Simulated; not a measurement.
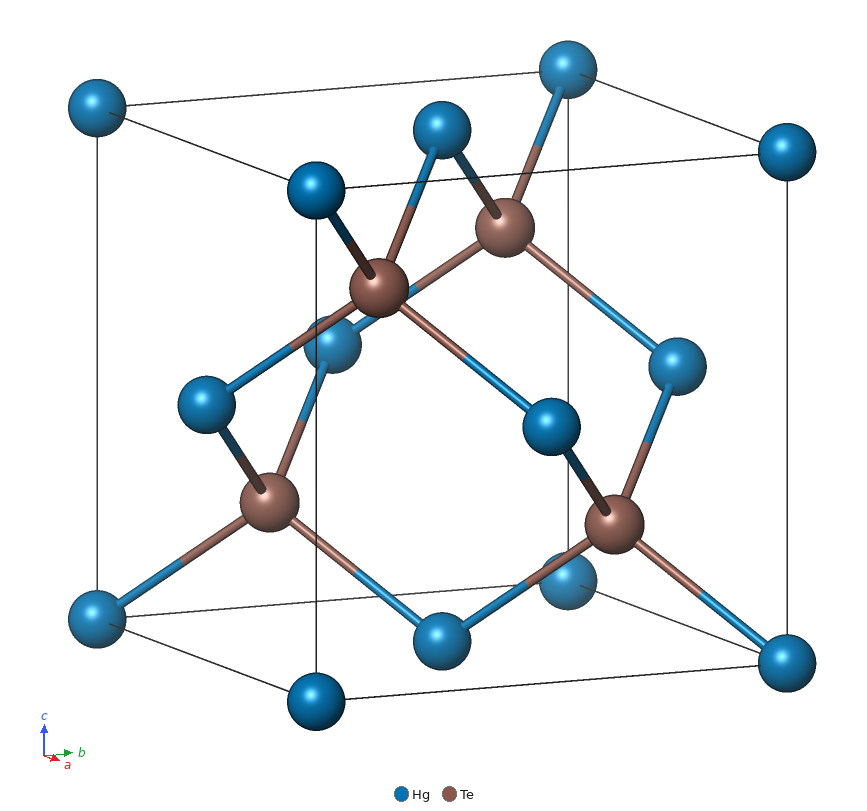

The crystal in a ball-and-stick representation, seen from a general direction. Thin lines show the conventional unit cell, with boundary atoms drawn in all their periodic places.

Size of the cell: a = 6.59 Å, b = 6.59 Å, c = 6.59 Å, α = 90.00°, β = 90.00°, γ = 90.00°.

A stick is drawn for Hg–Te up to 3.51 Å (cut-off distances).

**Determine the stoichiometry.**

HgTe. The cell holds 4 Hg, 4 Te, counting shared atoms by their share.

**Give the crystal system and centring.**

Face-centred cubic.

**Determine the space group.**

F-43m (No. 216), with Hg on 4a and Te on 4c.

**What structure family is shown?**

Zinc blende (sphalerite type).

**Describe the coordination of Te.**

Each Te has four Hg in a tetrahedral arrangement at about 2.9 Å.

Origin of the cell: a structure as deposited in the Crystallography Open Database. It was relaxed with DFT PBE, scalar-relativistic, plane waves, PAW under a constraint or pressure on the cell, so some stress remains.

Cost: the PBE cell relaxation behind this (2 atoms in its input) needed 69 s of wall time on one thread of Intel Xeon Platinum 8488C (Sapphire Rapids), with a peak memory of 0.51 GiB. The host was shared, so the time is rough. The program was a development build.
